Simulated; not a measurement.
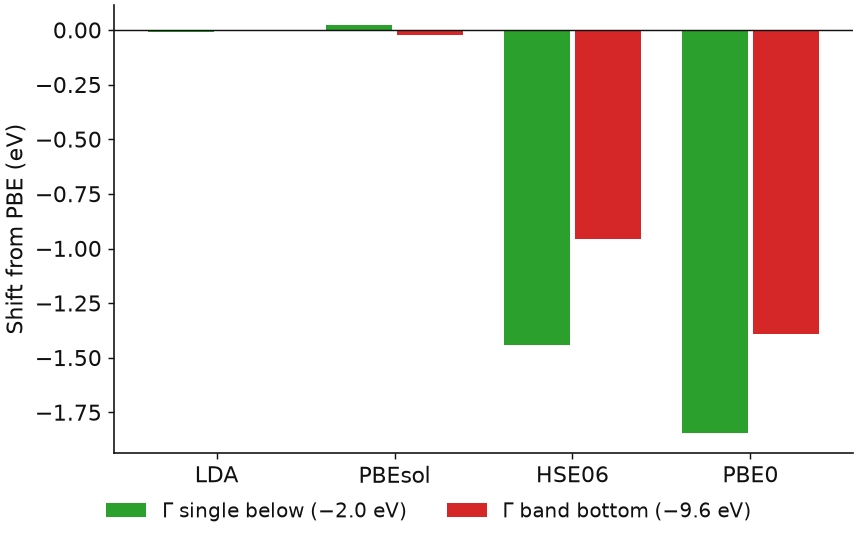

Levels near the Fermi level of Cu, space group I4/mmm, 1 atom in the primitive cell (a = 2.886 Å, c = 2.752 Å (tetragonal axes)), a metal, by five methods on one cell, as shifts from PBE. Each level is counted from the Fermi level of its run and named by k point, degeneracy (spin aside) and side; the legend gives its PBE energy; the band bottom is the lowest valence level above the core-like shells. The cell is at 7 GPa in PBE.

Question: Which method departs most from PBE, and how?

Answer: PBE0: it moves Γ single below by −1.84 eV and Γ band bottom by −1.39 eV. Exact exchange pushes filled levels down from the Fermi level and so widens the occupied bands.

Question: How does the occupied bandwidth compare?

Answer: The Fermi level lies 9.59 eV (LDA), 9.60 eV (PBE), 9.62 eV (PBEsol), 10.55 eV (HSE06) and 10.99 eV (PBE0) above the band bottom.

| method | Γ single below (eV) | Γ band bottom (eV) |
| --- | --- | --- |
| LDA | −1.97 | −9.59 |
| PBE | −1.96 | −9.60 |
| PBEsol | −1.94 | −9.62 |
| HSE06 | −3.40 | −10.55 |
| PBE0 | −3.81 | −10.99 |

Settings. LDA: built-in PAW, 13×13×13 k mesh, 420 eV cutoff, Fermi-Dirac smearing of 0.05 eV. PBE: built-in PAW, 13×13×13 k mesh, 420 eV cutoff, Fermi-Dirac smearing of 0.05 eV. PBEsol: built-in PAW, 13×13×13 k mesh, 420 eV cutoff, Fermi-Dirac smearing of 0.05 eV. HSE06: built-in PAW, 8×8×8 k mesh, 420 eV cutoff, Fermi-Dirac smearing of 0.05 eV. PBE0: built-in PAW, 8×8×8 k mesh, 420 eV cutoff, Fermi-Dirac smearing of 0.05 eV. No run carries moments or holds spin-orbit coupling.

This isn't the form of Cu at room conditions, which is fcc. LDA, PBEsol, HSE06 and PBE0: the PAW data sets were made with another functional. HSE06 and PBE0: the k mesh is coarse, so the values aren't converged, least of all with exact exchange. PBE0: unscreened exact exchange wrongly thins out the states at the Fermi level of a metal. The meshes or smearings differ, which moves the Fermi levels.

Wall time of the runs: LDA single point, 2.2 s on 2 threads; PBE single point, 3.3 s on one thread; PBEsol single point, 7.2 s on one thread; HSE06 single point, 18 s on one NVIDIA H100 GPU, with 2 threads; PBE0 single point, 24 s on one NVIDIA H100 GPU, with 2 threads. They ran on 1 to 2 threads of various AMD EPYC and Intel Xeon processors, plus one NVIDIA H100 GPU for 2 of the runs. This isn't a like-for-like benchmark. The hosts were shared, and the program was a development build.
